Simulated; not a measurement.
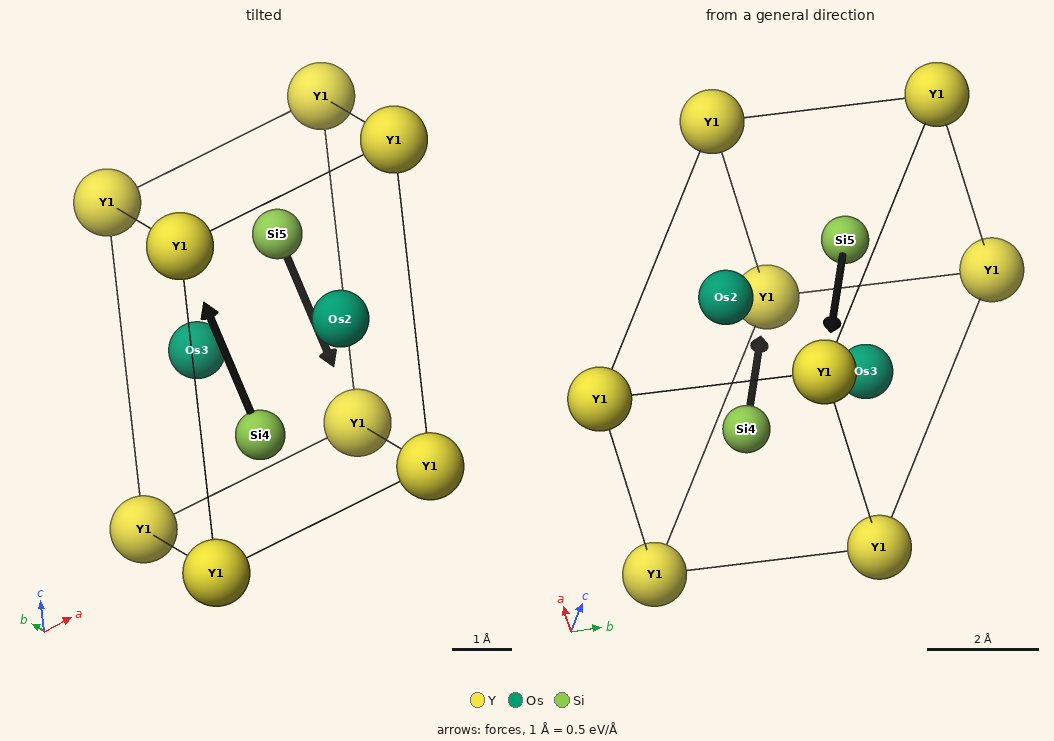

The crystal in a spheres-only representation, seen slightly off an axis and from a general direction. The wireframe shows the simulation cell. The arrows are the computed forces on the atoms.

System: YSi2Os2. All computed values are from DFT, PAW plane waves, r2SCAN. Settings: plane-wave cutoff 500 eV, a 7×7×7 mesh of k-points, Methfessel-Paxton smearing of 0.077 eV, no spin polarisation.

**Would an optimiser stop at this geometry?**

No. The atoms still feel forces of up to about 1.1 eV/Å, far above a usual threshold of 0.01 to 0.03 eV/Å.

**Name the atom under the greatest force.**

Si4 and Si5, about 1.1 eV/Å.

About the cell: it is a structure as deposited in the Crystallography Open Database, scaled to 104.8 % of the listed volume, and it is unrelaxed. A calculation with the program used it as input.

Run time: the run behind this (5 atoms in its input) needed 77 s of wall time on one thread (processor not recorded). The program was a development build.
